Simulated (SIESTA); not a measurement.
## Sb: 7 runs along one coordinate

System: Sb (P6₃/mmc, 2 atoms in the cell).
Method: Kohn-Sham DFT of a periodic cell, PBEsol, PseudoDojo 0.4 standard, converted to PSML, no spin polarisation (SIESTA 5.4.2).

The 7 runs differ only in the geometry, by an even scaling of the cell at fixed fractional positions. The structure derives from a Materials Project entry.

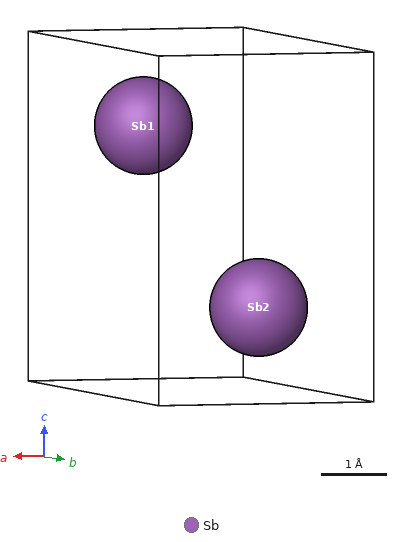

Figure 1. The structure of run 4 (spheres-only view of the cell of the calculation, seen at an oblique angle; atoms are numbered from 1 in the order of the input). An atom can appear more than once, as a periodic image.

**Input of run 4**
```
SystemName                      Sb
SystemLabel                     Sb
NumberOfSpecies                 1
NumberOfAtoms                   2
%block ChemicalSpeciesLabel
  1  51 Sb
%endblock ChemicalSpeciesLabel

LatticeConstant                 1.0 Ang
%block LatticeVectors
     3.3545324186     0.0000000000     0.0000000000
    -1.6772662093     2.9051102923     0.0000000000
     0.0000000000     0.0000000000     5.4701606500
%endblock LatticeVectors
AtomicCoordinatesFormat         Fractional
%block AtomicCoordinatesAndAtomicSpecies
     0.6666666667     0.3333333333     0.7500000000  1  Sb
     0.3333333333     0.6666666667     0.2500000000  1  Sb
%endblock AtomicCoordinatesAndAtomicSpecies

%block kgrid.MonkhorstPack
    9   0   0  0.0
    0   9   0  0.0
    0   0   5  0.0
%endblock kgrid.MonkhorstPack
XC.Functional                   GGA
XC.Authors                      PBEsol
PAO.BasisSize                   DZP
PAO.EnergyShift                 0.003 Ry
Mesh.Cutoff                     500 Ry
OccupationFunction              FD
ElectronicTemperature           0.05 eV
MaxSCFIterations                120
SCF.MustConverge                false
SCF.Mixer.Method                Pulay
SCF.Mixer.Weight                0.25
SCF.Mixer.History               8
SCF.DM.Tolerance                5.0e-05
SCF.H.Tolerance                 1.0e-03 eV
WriteForces                     true
Charge.Mulliken                 end
Charge.Hirshfeld                end
Charge.Voronoi                  end
SaveRho                         true
SaveElectrostaticPotential      true
%block PAO.Basis
  Sb 4
  n=5 0 2
    5.972 0.000
  n=5 1 2
    7.842 0.000
  n=4 2 2
    3.490 0.000
  n=5 2 1
    7.842
%endblock PAO.Basis
```

Command:
```bash
siesta < Sb.fdf > Sb.out 2>&1
```

Run 5 has the same physical settings and fractional positions; its lattice vectors (Å) are:
```
   3.376749    0.000000    0.000000
  -1.688374    2.924350    0.000000
   0.000000    0.000000    5.506388
```

**Results, with one run withheld**

| run | volume per atom (Å³) | free energy per atom, from the lowest run given (meV) | pressure (GPa) |
| --- | --- | --- | --- |
| 1 | 25.055 | 26.30 | 5.29 |
| 2 | 25.588 | 11.90 | 3.40 |
| 3 | 26.121 | 3.43 | 1.75 |
| 4 | 26.654 | 0.00 | 0.35 |
| 5 | 27.187 | ? | ? |
| 6 | 27.720 | 6.30 | −2.15 |
| 7 | 28.253 | 15.29 | −3.23 |

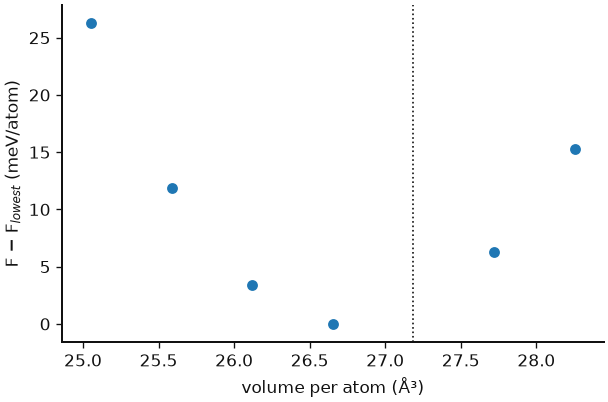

Figure 2. Free energy per atom of the runs given; the dotted line marks run 5.

Estimate the energy of run 5 from the others.

A cubic polynomial in V^(−2/3) (the Birch–Murnaghan form), fitted to the 6 runs given, misses them by at most 0.07 meV per atom. With x = V^(−2/3) − 0.11243 Å⁻², it reads F = 0.34765 + 1442.5 x + 1.021e+06 x² + 2.841e+06 x³ (meV per atom). At run 5 it gives 1.11 meV per atom, and the run itself gives 1.06. The slope of the fit gives a pressure −dF/dV of −0.98 GPa there, and the run prints −0.97 GPa. The fit has its minimum at 26.779 Å³ per atom, where V d²F/dV² gives 67.4 GPa. Cell shape and fractional positions are held, so this is the stiffness under even scaling; the relaxed bulk modulus wasn't computed.

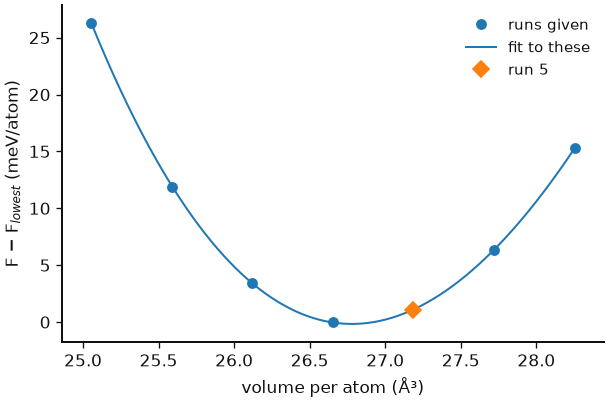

Figure 3. The fit and the withheld run.

**Some lines of the output (run 5)**
```
[...]
outcell: Cell volume (Ang**3)        :     54.3744
stepf: Fermi-Dirac step function
siesta: Etot    =     -4939.459880
siesta: FreeEng =     -4939.472177
        iscf     Eharris(eV)        E_KS(eV)     FreeEng(eV)     dDmax    Ef(eV) dHmax(eV)
siesta: E_KS(eV) =            -4939.5076
siesta: E_KS - E_eggbox =     -4939.5076
siesta: Etot    =     -4939.507634
siesta: FreeEng =     -4939.520198
siesta:         Fermi =      -4.126632
siesta: Cell volume =         54.374449 Ang**3
    Orbital volume contribution        =           2.240080 eV
```

Notes: Points of doubt noted for this run: mulliken charges of long orbitals. With a small basis of atomic orbitals these values can differ much from converged plane-wave results.

Cost: 7 timed runs behind this (PBEsol single point; inputs of 2 atoms) took 16 to 19 s of wall time each (median 18 s), on one thread of Intel Xeon 6975P-C (Granite Rapids). The hosts were shared, so the times are rough.
